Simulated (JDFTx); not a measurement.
# Energy of ZrO2 along an even scaling of the cell

System: ZrO2 (3 atoms in the cell).
Method: Kohn-Sham DFT of a periodic cell, PBE, PseudoDojo-SR-PBE-0.5-standard, no spin polarisation (JDFTx 1.7.0 (patched build)).

The 7 runs differ only in the geometry, by an even scaling of the cell at fixed fractional positions. The structure derives from a Materials Project entry.

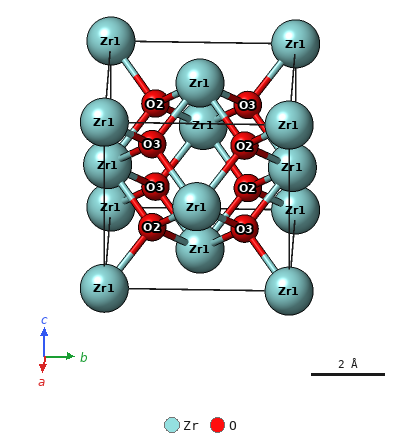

Figure 1. The structure of run 4 (ball-and-stick view of the cell 4 times as large as that of the calculation, set on its symmetry axes, seen at an oblique angle; atoms are numbered from 1 in the order of the input).

### Input of run 4
```
lattice \
    0.0000000000     4.8094903812     4.8094903812 \
    4.8094903812     0.0000000000     4.8094903812 \
    4.8094903812     4.8094903812     0.0000000000
coords-type Lattice
ion Zr     0.0000000000     0.0000000000     0.0000000000 1
ion O      0.7500000000     0.7500000000     0.7500000000 1
ion O      0.2500000000     0.2500000000     0.2500000000 1

ion-species pseudo/Zr.upf
ion-species pseudo/O.upf
elec-cutoff 42 336
elec-ex-corr gga-PBE
kpoint-folding 9 9 9
elec-smearing Fermi 0.0018374661
elec-n-bands 18
electronic-SCF nIterations 100 energyDiffThreshold 1e-09
electronic-minimize nIterations 30 energyDiffThreshold 1e-7
forces-output-coords Cartesian

dump-name run.$VAR
dump End Ecomponents EigStats BandEigs Kpoints Forces Stress ElecDensity Dtot KEdensity
```

Command:
```bash
jdftx -c 1 -i ZrO2.in -o ZrO2.out
```

Run 6 differs from it as follows:
```diff
-    0.0000000000     4.8094903812     4.8094903812 \
-    4.8094903812     0.0000000000     4.8094903812 \
-    4.8094903812     4.8094903812     0.0000000000
+    0.0000000000     4.8727804073     4.8727804073 \
+    4.8727804073     0.0000000000     4.8727804073 \
+    4.8727804073     4.8727804073     0.0000000000
```

### Results, with one run withheld

| run | volume per atom (Å³) | free energy per atom, from the lowest run given (meV) | pressure (GPa) | gap on the mesh (eV) |
| --- | --- | --- | --- | --- |
| 1 | 10.331 | 49.06 | 20.85 | 3.59 |
| 2 | 10.551 | 24.93 | 14.36 | 3.53 |
| 3 | 10.770 | 9.25 | 8.51 | 3.47 |
| 4 | 10.990 | 1.19 | 3.24 | 3.42 |
| 5 | 11.210 | 0.00 | −1.52 | 3.36 |
| 6 | 11.430 | ? | ? | ? |
| 7 | 11.650 | 15.62 | −9.68 | 3.25 |

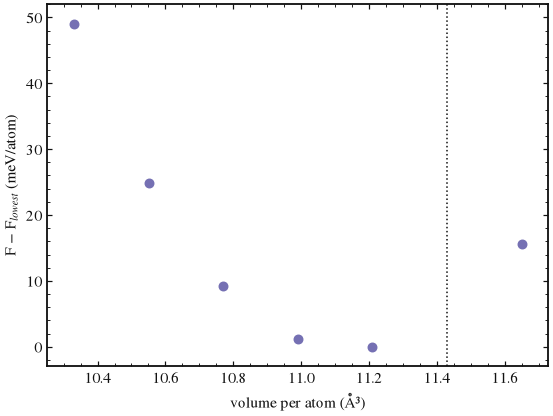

Figure 2. Free energy per atom of the runs given; the dotted line marks run 6.

Estimate the energy of run 6 from the others.

A cubic polynomial in V^(−2/3) (the Birch–Murnaghan form), fitted to the 6 runs given, misses them by at most 0.02 meV per atom. With x = V^(−2/3) − 0.20338 Å⁻², it reads F = 3.5303 + 2670.5 x + 4.6239e+05 x² + 2.5343e+05 x³ (meV per atom). At run 6 it gives 5.00 meV per atom, and the run itself gives 5.01. The slope of the fit gives a pressure −dF/dV of −5.76 GPa there, and the run prints −5.81 GPa. The fit has its minimum at 11.140 Å³ per atom, where V d²F/dV² gives 236 GPa: the bulk modulus at this level, since symmetry fixes the shape and the positions. The gap on the mesh goes, without turning, from 3.59 eV in run 1 to 3.25 eV in run 7; run 6 has 3.30 eV. These are gaps of this functional on this mesh, which can miss the band edges; they aren't the measured gap.

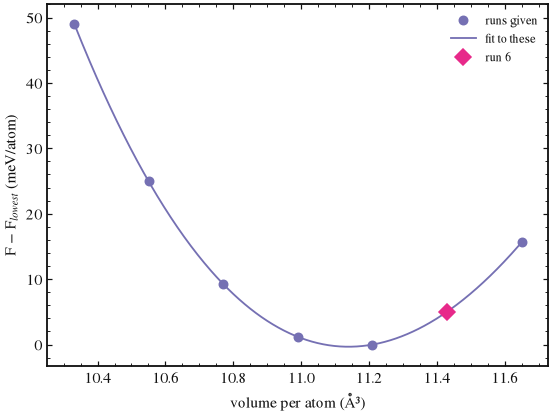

Figure 3. The fit and the withheld run.

### Some lines of the output (run 6)
```
[...]
unit cell volume = 231.398
     Etot =      -79.6223140384841201
        F =      -79.6223140384841201
	HOMO-LUMO gap: +0.121368
	Optical gap  : +0.138620 at state 0 ( [ +0.000000 +0.000000 +0.000000 ] spin 0 )
```

Cost: 7 timed runs behind this (PBE equation of state; inputs of 3 atoms) took 2.6 to 4.5 min of wall time each (median 2.9 min), on one thread of Intel Xeon Platinum 8259CL (Skylake/Cascade Lake). The hosts were shared with other jobs.
